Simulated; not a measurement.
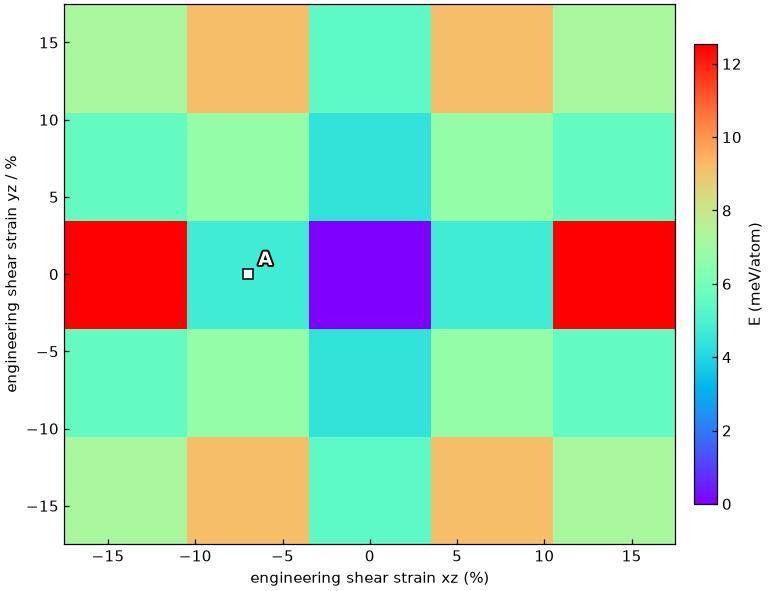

WS₂ (P6_3/mmc, No. 194; 6 atoms in the cell). The energy is mapped over two homogeneous strains (x along [1 0 0], y along [1 2 0], z along [0 0 1] of the conventional cell). First axis: engineering shear strain xz. Second axis: engineering shear strain yz. Relaxed at each point: the atoms inside the fixed cell. The scan uses a 5 × 5 grid; 9 points were computed and 16 follow by symmetry. Points are written as (first, second). Energies are in meV/atom, from the lowest grid point. Method: DFT LDA, scalar-relativistic, plane waves, PAW. Settings: cutoff 420 eV, k-mesh 12×12×4 in the order of the run's cell vectors, gaussian smearing 0.05 eV, no spin polarisation.

The picture shows one coloured cell a grid point, the point A.

Is A at rest? If not, where is it pushed?

Answer. A, at (−7 %, 0 %), is not a stationary point. The computed force is 1.2 meV/atom for each 1 % towards larger values of engineering shear strain xz and nearly zero along engineering shear strain yz.

PAW datasets: the set soft_1.

Run time: the run behind this (6 atoms in its input) took 27 min of wall time on 2 threads of Arm Neoverse V1. Command: `dft run input.yaml --threads 2 --pin off --max-ram 4096MiB --backend cpu --events-out ev --progress --plain --runs-dir out`. The host was shared, and the program was a development build.
